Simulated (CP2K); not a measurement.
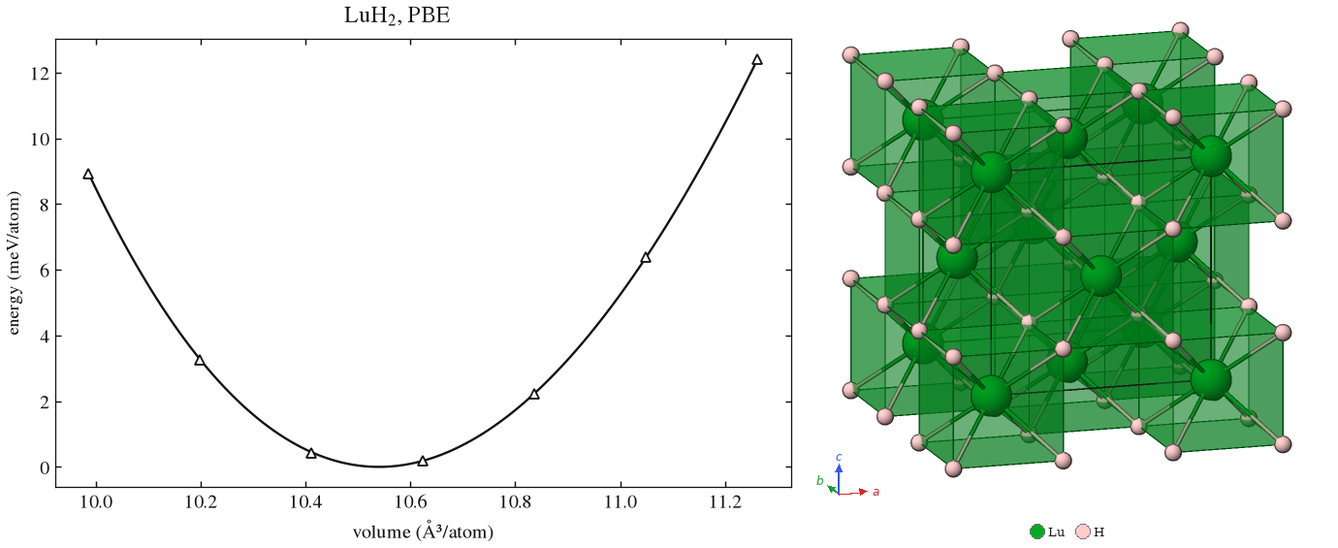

Figure. Energy against volume for LuH₂, space group Fm-3m (No. 225). The conventional cell is drawn beside the plot.

A third-order Birch–Murnaghan fit gives V0 = 10.54 Å³/atom, B0 = 89.9 GPa and B′ = 4.1. The energy is 8.92 meV/atom at volume 9.99 Å³/atom and 12.41 meV/atom at 11.26 Å³/atom; the lowest computed point is at volume 10.62 Å³/atom (0.19 meV/atom), in a single well.

How it was computed, with CP2K 2026.2: DFT in Gaussian orbitals with a plane-wave density, no spin polarisation; energies at scaled volumes of the given cell, shape and fractions fixed, counted from the fit's minimum, third-order Birch-Murnaghan fit. Level: PBE.

```json
{"setting": "k mesh", "value": "9×9×9"}
{"setting": "occupations", "value": "Fermi–Dirac"}
{"setting": "smearing width", "value": "0.05 eV"}
{"setting": "potentials", "value": "GTH PBE with UZH DZVP basis"}
{"setting": "density cutoff", "value": "7483 eV"}
{"setting": "program settings", "value": "ngrids 4, basis sets Lu DZVP-MOLOPT-SR-GTH-q25, basis sets H DZVP-MOLOPT-PBE-GTH-q1, cutoff ry 550 Ry, rel cutoff ry 60 Ry"}
```

The given structure:
```xyz
3
Lattice="3.5589 0.0000 0.0000 1.7794 3.0821 0.0000 1.7794 1.0274 2.9058" Properties=species:S:1:pos:R:3 pbc="T T T"
Lu    0.0000    0.0000    0.0000
H     5.3383    3.0821    2.1794
H     1.7794    1.0274    0.7265
```

Time and hardware: the PBE equation of state behind this (3 atoms in its input) took 10 min of wall time on 4 threads of Arm Neoverse V2. The host was shared with other jobs.
